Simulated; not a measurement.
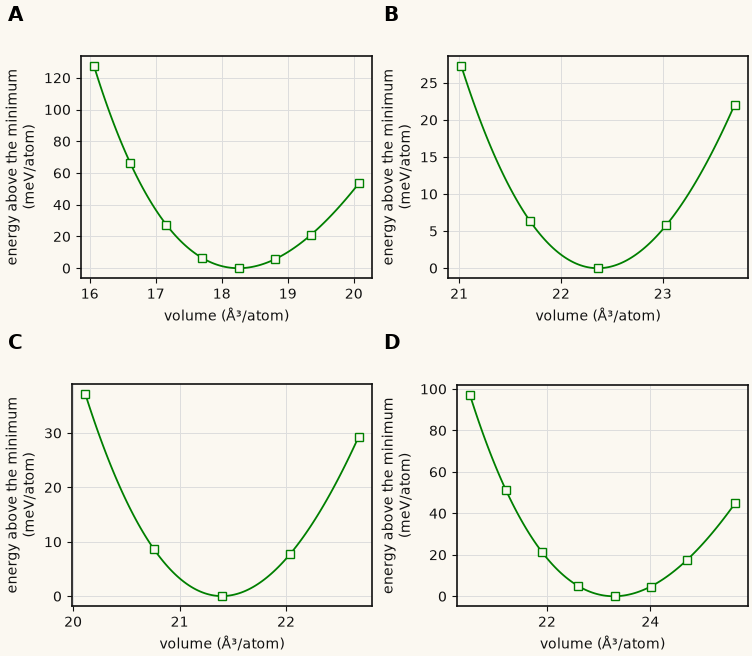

Each panel shows the energy above the minimum against volume for one of these solids: CdAu, Pm-3m (No. 221); SnAs, Fm-3m (No. 225); TePt, P6_3/mmc (No. 194); YAu, Pm-3m (No. 221).

Calculation: third-order Birch-Murnaghan fit to density functional energies at scaled volumes of the given relaxed cell, shape and atoms relaxed at each volume (as far as symmetry leaves them free); energies count from the fitted minimum; plane waves with PAW datasets, Γ-centred k mesh. Level: PBEsol, no spin polarisation.

Q: Match the panels to the solids.

A: A is CdAu (energy above the minimum from 0.0 meV/atom to 127.5 meV/atom, V0 18.25 Å³/atom, B0 117 GPa); B is YAu (energy above the minimum from 0.0 meV/atom to 27.3 meV/atom, V0 22.36 Å³/atom, B0 97.3 GPa); C is TePt (energy above the minimum from 0.0 meV/atom to 37.2 meV/atom, V0 21.4 Å³/atom, B0 137 GPa); D is SnAs (energy above the minimum from 0.0 meV/atom to 97.1 meV/atom, V0 23.29 Å³/atom, B0 73.2 GPa).

Cost: 26 of the runs behind this (inputs of 2 to 4 atoms) took 1.5 to 82 s of wall time each (median 3.3 s), on one thread of various AMD EPYC, Arm Neoverse and Intel Xeon processors. The hosts were shared, so the times are rough. The program was a development build.
